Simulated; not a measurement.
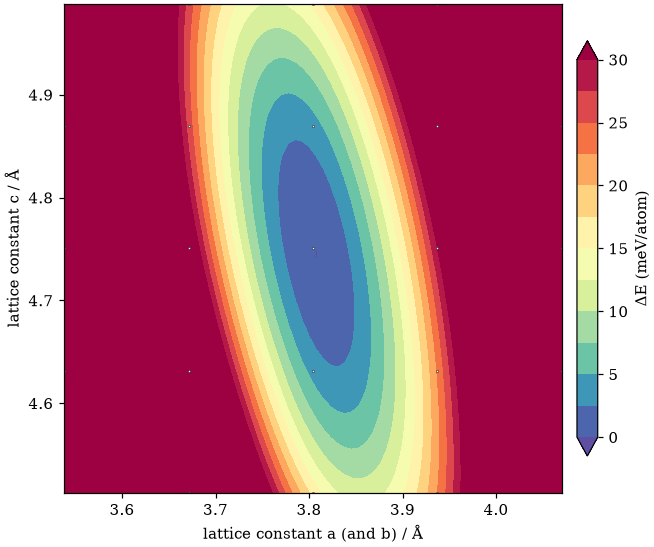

SnO (P4/nmm, No. 129; 4 atoms in the cell). The energy is mapped over the lattice constants a and c of the conventional cell. First axis: lattice constant a (and b). Second axis: lattice constant c. Nothing is relaxed (fractional coordinates fixed). The scan uses a 5 × 5 grid. Points are written as (first, second). Energies: meV/atom, counted from the lowest grid point. 10 points of the grid have a gap on the k-mesh. Computed with an electronic-structure code, DFT PBEsol, scalar-relativistic, plane waves, PAW. Settings: cutoff 520 eV, k-mesh 10×10×8 in the order of the run's cell vectors, gaussian smearing 0.15 eV, no spin polarisation.

The picture shows filled contours, dots at the grid points, one colour for all values above the top of the scale. Between grid points the surface is interpolated.

> Estimate the position of the minimum and the force constants in these coordinates.

The interpolated minimum is at lattice constant a (and b) ≈ 3.804 Å, lattice constant c ≈ 4.751 Å. The curvatures there are about 15 eV/Å² and 2.3 eV/Å², with a cross term of about 3.1 eV/Å² (per cell of 4 atoms). Round the minimum the valley is somewhat tilted: raising lattice constant a (and b) shifts the best value of lattice constant c downwards (coupling k₁₂/√(k₁₁k₂₂) about 0.5).

PAW datasets: the set soft_1.

The run behind this (4 atoms in its input) took 9.2 min on one thread of Intel Xeon Platinum 8175M (Skylake/Cascade Lake). Command: `dft run input.yaml --threads 1 --pin off --max-ram 2048MiB --backend cpu --events-out ev --progress --plain --runs-dir out`. The host was shared with other jobs. The program was a development build.
